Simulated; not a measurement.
# Geometry relaxation of Al3GaN4 (part 2 of 2)

Al3GaN4 (P-43m, 8 atoms in the cell); DFT LDA, scalar-relativistic, plane waves, PAW, no spin polarisation; cutoff 420 eV, 6×6×6 k-mesh, Gaussian smearing of 0.02 eV. The structure derives from a Materials Project entry.

Geometry of the input (Å; fractional positions):
```
4.4014  0.0000  0.0000
0.0000  4.4014  0.0000
0.0000  0.0000  4.4014
Al 0.5000  0.5000  0.0000
Al 0.5000  0.0000  0.5000
Al 0.0000  0.5000  0.5000
Ga 0.0000  0.0000  0.0000
N  0.7442  0.7442  0.2558
N  0.7442  0.2558  0.7442
N  0.2558  0.7442  0.7442
N  0.2558  0.2558  0.2558
```

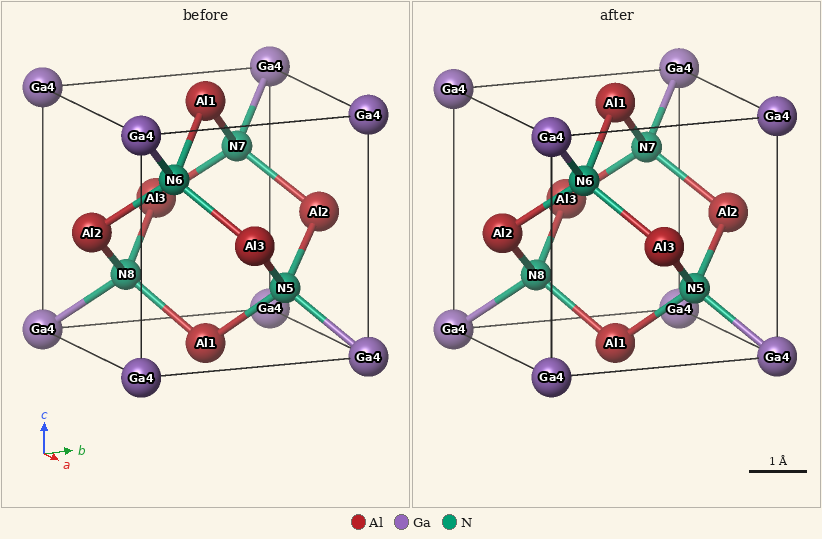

Before (left) and after (right) the relaxation, at one scale (ball-and-stick view of the cell of the calculation, seen slightly off an axis). The largest moves relative to the cell, 0.006 Å, are those of N5, N6, N7 and N8. Al and Ga stay in place. The drawn cell changes as follows: a = b = c 4.401 → 4.370 Å (−0.7 %); the volume changes by −2.1 %. Distances before and after: Ga4–N5 1.950 → 1.931 Å, Al1–N5 1.892 → 1.880 Å. The space group stays P-43m (No. 215). After 4 geometry steps the energy has fallen by 3.2 meV per atom. The largest force component goes from 0.08 to under 0.0001 eV/Å. The pressure goes from −4.27 to 0.00 GPa. The energy change given includes the shifts at the re-selections in mid-walk, which come without any move. A last SCF at the same geometry on a re-selected plane-wave basis shifts the energy by +0.0 meV per atom. (Atoms are counted from 1 in the order of the input.)

```
basis re-selected at this cell: Δ(F+E_penalty+E_count) = +4.092e-5 eV, ΔP = -0.002 GPa vs the last step (what re-selecting the basis moved, of the pressure what is left beyond the Pulay correction that the steps carried, after the strain that the cell walked since its last selection, with what the two solves' SCF thresholds leave and, on support functions, any second-order correction that the steps lacked; it is no measure of the basis error at this ecutwfc). This SCF's stress stands 3.30e-3 GPa from its target on what of the cell is left free (relax.cell.stress_tol is 5.00e-2 GPa) and its largest allowed force component is 3.43e-5 eV/Å (relax.f_tol is 5.00e-3 eV/Å): within both
SCF converged after 5 iterations
Free energy (F): -6751.517032 eV
Harris-Foulkes:  -6751.517032 eV  (|F-HF|=9.09e-13)
Internal energy: -6751.517032 eV  (E = F + TS)
E sigma→0 (E₀):  -6751.517032 eV
Fermi energy:    9.291901 eV
--- Per-component energies (eV) ---
  E_band       = 23.914200
  E_kinetic    = 726.639340
  E_local      = -3055.896680  (includes V_loc(G=0)·N_el)
  E_nonlocal   = 650.763157
  E_hartree    = 1337.794796
  E_xc         = -430.510156
  E_vxc        = -458.067145  (∫ρ·V_xc dr)
  E_paw        = -3721.353149  (= ΣΔE_a)
  E_vpaw       = -515.114180  (= ΣTr[D̂ρ^β])
  E_aug_tail   = 0.000145  (compensation charges beyond the density's cutoff)
  E_ewald      = -2261.170291
  E_core_change = 2.215806  (= ΣΔE_core)
  E_smearing   = -0.000000  (= −TS)
  E_closure    = 0.000000  (closes the sum)
  Σ components = -6751.517032   (vs F -6751.517032, Δ=0.00e0)
--- Forces (eV/Å), atoms counted from 1 ---
  atom   1  Al    -0.00000000     0.00000000     0.00000000
  atom   2  Al    -0.00000000    -0.00000000     0.00000000
  atom   3  Al     0.00000000     0.00000000     0.00000000
  atom   4  Ga    -0.00000000     0.00000000     0.00000000
  atom   5  N      0.00003425     0.00003425    -0.00003425
  atom   6  N      0.00003425    -0.00003425     0.00003425
  atom   7  N     -0.00003425     0.00003425     0.00003425
  atom   8  N     -0.00003425    -0.00003425    -0.00003425
  max |Σ_I F_I| component: 2.08e-17 eV/Å
--- Stress (GPa, compression-positive) ---
       -0.003297      -0.000000      -0.000000
       -0.000000      -0.003297       0.000000
        0.000000       0.000000      -0.003297
  P = ⅓ Tr σ = -0.0033 GPa (-0.033 kbar)
--- Band table (eV; the first three rows and the last of 20) ---
  k-point 0: bands = ["-7.5838", "-5.8916", "-5.8916", "-5.8916", "-5.1891", "-5.1891", "-4.0089", "-4.0089", "-4.0089", "1.7003", "2.6546", "2.6546", "5.5501", "5.5501", "5.5501", "5.5896", "5.5896", "5.5896", "7.6014", "7.6014", "7.6014", "10.9822", "10.9822", "10.9822", "11.3164", "14.6036", "16.2409", "16.2409", "19.5589"]
  k-point 1: bands = ["-7.4515", "-5.9340", "-5.8995", "-5.8995", "-5.1876", "-5.1839", "-4.2626", "-3.9798", "-3.9798", "1.9360", "2.7886", "2.9036", "5.2107", "5.2807", "5.2807", "5.3248", "5.6862", "5.6862", "7.0134", "7.4522", "7.4522", "11.3233", "11.5862", "11.5862", "11.9900", "15.0112", "16.5273", "16.6956", "19.0850"]
  k-point 2: bands = ["-7.0824", "-6.1170", "-5.9150", "-5.9150", "-5.1845", "-5.1688", "-4.7454", "-3.9212", "-3.9212", "2.4714", "3.1630", "3.5835", "4.4657", "4.7080", "4.8085", "4.8085", "5.8872", "6.0029", "6.0029", "7.0479", "7.0479", "12.3190", "12.9065", "12.9065", "13.0759", "15.8065", "17.2817", "17.8059", "18.2462"]
  k-point 19: bands = ["-6.2133", "-6.2133", "-6.2133", "-5.5338", "-5.1483", "-5.1483", "-4.3175", "-4.3175", "-4.3175", "0.8340", "1.4954", "1.4954", "1.4954", "6.8633", "6.8633", "6.8633", "7.0043", "7.0043", "7.2114", "7.2114", "7.2114", "13.2489", "14.7177", "14.7177", "14.7177", "17.0913", "17.3432", "17.3432", "17.3432"]
--- Relaxed structure (5 steps of the walk, 5 accepted, 2 SCFs on fresh bases) ---
  F+E_penalty+E_count = -6751.51703156 eV   max|allowed force component| = 3.425e-5 eV/Å   (the final SCF, on the basis selected at the relaxed cell)
  cell:  # Å, volume = 83.4663 Å³
    - [4.370224047549806, 6.419766481290787e-35, -6.419708432187045e-35]
    - [3.2098832406453924e-35, 4.370224047549806, -1.7975340342703826e-33]
    - [-1.091359721328396e-33, -1.7975340342703826e-33, 4.370224047549806]
  atoms:
    - { symbol: Al, position: [0.5, 0.5, 1.2893786219942559e-20] }
    - { symbol: Al, position: [0.5, -2.0014235326478035e-20, 0.5] }
    - { symbol: Al, position: [-1.4433342783518201e-21, 0.5, 0.5] }
    - { symbol: Ga, position: [-1.4433342783518062e-21, -2.0014235326477996e-20, 1.2893786219942541e-20] }
    - { symbol: N, position: [0.744894540024209, 0.744894540024209, 0.2551054599757909] }
    - { symbol: N, position: [0.744894540024209, 0.2551054599757909, 0.744894540024209] }
    - { symbol: N, position: [0.2551054599757909, 0.744894540024209, 0.744894540024209] }
    - { symbol: N, position: [0.2551054599757909, 0.2551054599757909, 0.2551054599757909] }
```

Trajectory as extended XYZ (Å, eV, eV/Å), 7 frames, from step=1 to step=7
```
8
Lattice="4.4014 0.0000 0.0000 0.0000 4.4014 0.0000 0.0000 0.0000 4.4014" Properties=species:S:1:pos:R:3:forces:R:3 step=1 energy=-6751.49138 pressure_GPa=-4.27
Al    2.2007    2.2007    0.0000    0.0000   0.0000   0.0000
Al    2.2007    0.0000    2.2007    0.0000   0.0000   0.0000
Al    0.0000    2.2007    2.2007    0.0000   0.0000   0.0000
Ga    0.0000    0.0000    0.0000    0.0000   0.0000   0.0000
N     3.2754    3.2754    1.1260    0.0798   0.0798  -0.0798
N     3.2754    1.1260    3.2754    0.0798  -0.0798   0.0798
N     1.1260    3.2754    3.2754   -0.0798   0.0798   0.0798
N     1.1260    1.1260    1.1260   -0.0798  -0.0798  -0.0798
8
Lattice="4.3847 0.0000 0.0000 0.0000 4.3847 0.0000 0.0000 0.0000 4.3847" Properties=species:S:1:pos:R:3:forces:R:3 step=2 energy=-6751.51570 pressure_GPa=-1.96
Al    2.1923    2.1923    0.0000    0.0000   0.0000   0.0000
Al    2.1923    0.0000    2.1923    0.0000   0.0000   0.0000
Al    0.0000    2.1923    2.1923    0.0000   0.0000   0.0000
Ga    0.0000    0.0000    0.0000    0.0000   0.0000   0.0000
N     3.2650    3.2650    1.1196    0.0283   0.0283  -0.0283
N     3.2650    1.1196    3.2650    0.0283  -0.0283   0.0283
N     1.1196    3.2650    3.2650   -0.0283   0.0283   0.0283
N     1.1196    1.1196    1.1196   -0.0283  -0.0283  -0.0283
8
Lattice="4.3707 0.0000 0.0000 0.0000 4.3707 0.0000 0.0000 0.0000 4.3707" Properties=species:S:1:pos:R:3:forces:R:3 step=3 energy=-6751.52404 pressure_GPa=0.05
Al    2.1854    2.1854    0.0000    0.0000   0.0000   0.0000
Al    2.1854    0.0000    2.1854    0.0000   0.0000   0.0000
Al    0.0000    2.1854    2.1854    0.0000   0.0000   0.0000
Ga    0.0000    0.0000    0.0000    0.0000   0.0000   0.0000
N     3.2559    3.2559    1.1148   -0.0037  -0.0037   0.0037
N     3.2559    1.1148    3.2559   -0.0037   0.0037  -0.0037
N     1.1148    3.2559    3.2559    0.0037  -0.0037  -0.0037
N     1.1148    1.1148    1.1148    0.0037   0.0037   0.0037
8
Lattice="4.3711 0.0000 0.0000 0.0000 4.3711 0.0000 0.0000 0.0000 4.3711" Properties=species:S:1:pos:R:3:forces:R:3 step=4 energy=-6751.52396 pressure_GPa=-0.00
Al    2.1855    2.1855    0.0000    0.0000   0.0000   0.0000
Al    2.1855    0.0000    2.1855    0.0000   0.0000   0.0000
Al    0.0000    2.1855    2.1855    0.0000   0.0000   0.0000
Ga    0.0000    0.0000    0.0000    0.0000   0.0000   0.0000
N     3.2560    3.2560    1.1151   -0.0004  -0.0004   0.0004
N     3.2560    1.1151    3.2560   -0.0004   0.0004  -0.0004
N     1.1151    3.2560    3.2560    0.0004  -0.0004  -0.0004
N     1.1151    1.1151    1.1151    0.0004   0.0004   0.0004
8
Lattice="4.3711 0.0000 0.0000 0.0000 4.3711 0.0000 0.0000 0.0000 4.3711" Properties=species:S:1:pos:R:3:forces:R:3 step=5 energy=-6751.51684 pressure_GPa=-0.13
Al    2.1855    2.1855    0.0000    0.0000   0.0000   0.0000
Al    2.1855    0.0000    2.1855    0.0000   0.0000   0.0000
Al    0.0000    2.1855    2.1855    0.0000   0.0000   0.0000
Ga    0.0000    0.0000    0.0000    0.0000   0.0000   0.0000
N     3.2560    3.2560    1.1151   -0.0006  -0.0006   0.0006
N     3.2560    1.1151    3.2560   -0.0006   0.0006  -0.0006
N     1.1151    3.2560    3.2560    0.0006  -0.0006  -0.0006
N     1.1151    1.1151    1.1151    0.0006   0.0006   0.0006
8
Lattice="4.3702 0.0000 0.0000 0.0000 4.3702 0.0000 0.0000 0.0000 4.3702" Properties=species:S:1:pos:R:3:forces:R:3 step=6 energy=-6751.51707 pressure_GPa=-0.00
Al    2.1851    2.1851    0.0000    0.0000   0.0000   0.0000
Al    2.1851    0.0000    2.1851    0.0000   0.0000   0.0000
Al    0.0000    2.1851    2.1851    0.0000   0.0000   0.0000
Ga    0.0000    0.0000    0.0000    0.0000   0.0000   0.0000
N     3.2554    3.2554    1.1149    0.0000   0.0000   0.0000
N     3.2554    1.1149    3.2554    0.0000   0.0000   0.0000
N     1.1149    3.2554    3.2554    0.0000   0.0000   0.0000
N     1.1149    1.1149    1.1149    0.0000   0.0000   0.0000
8
Lattice="4.3702 0.0000 0.0000 0.0000 4.3702 0.0000 0.0000 0.0000 4.3702" Properties=species:S:1:pos:R:3:forces:R:3 step=7 energy=-6751.51703 pressure_GPa=-0.00
Al    2.1851    2.1851    0.0000    0.0000   0.0000   0.0000
Al    2.1851    0.0000    2.1851    0.0000   0.0000   0.0000
Al    0.0000    2.1851    2.1851    0.0000   0.0000   0.0000
Ga    0.0000    0.0000    0.0000    0.0000   0.0000   0.0000
N     3.2554    3.2554    1.1149    0.0000   0.0000   0.0000
N     3.2554    1.1149    3.2554    0.0000   0.0000   0.0000
N     1.1149    3.2554    3.2554    0.0000   0.0000   0.0000
N     1.1149    1.1149    1.1149    0.0000   0.0000   0.0000
```

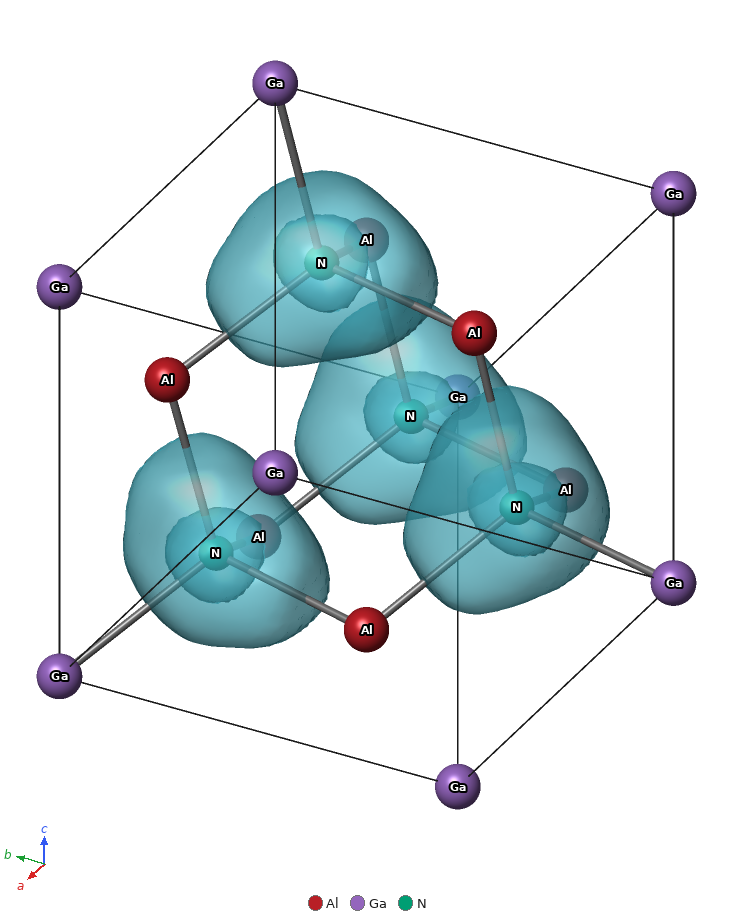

Isosurface of the electron localisation function at 0.7 (cyan), seen at an oblique angle. Only the valence region is drawn (cores and ρ < 0.01 e/Å³ removed). Sticks mark near contacts. The outline is the cell set on symmetry axes. Along the contacts the grid gives the following. Ga–N (1.93 Å): the ELF is about 0.45 at the midpoint. The plotted fields are those of the smooth pseudo-waves, so they aren't physical inside the PAW spheres.

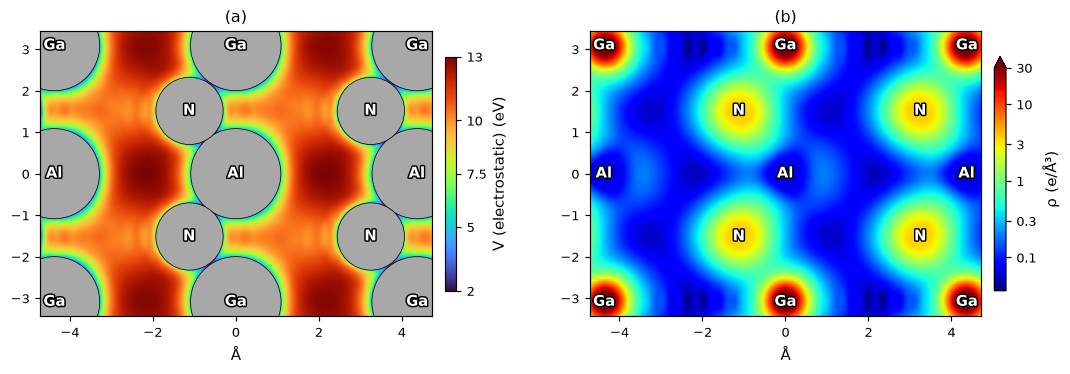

(a) electrostatic potential energy of an electron; (b) valence charge density (pseudo) on the (101) plane of the conventional cell. Grey discs, where drawn, cover atomic cores. The section cuts through Al, Ga and N sites. Al–N (1.88 Å): the density is about 0.7 e/Å³ at the midpoint. Ga–N (1.93 Å): the density is about 0.76 e/Å³ at the midpoint. Away from the nuclei the density in this plane falls to 0.04 e/Å³ at its lowest. Outside the cores the potential energy rises away from the atoms and is highest about 1.8 Å from the nearest atoms; outside the discs it spans about 10 eV, and its zero is arbitrary.

Cost: a run of the LDA cell relaxation behind this (8 atoms in its input) took 20 s of wall time on 2 threads of virtual AMD Turin (Zen 5), with a peak memory of 0.38 GiB. The command was `dft run input.yaml --threads 2 --pin off --max-ram 6144MiB --backend cpu --events-out ev --progress --plain --runs-dir out`. The host was shared with other jobs. The program was a development build.
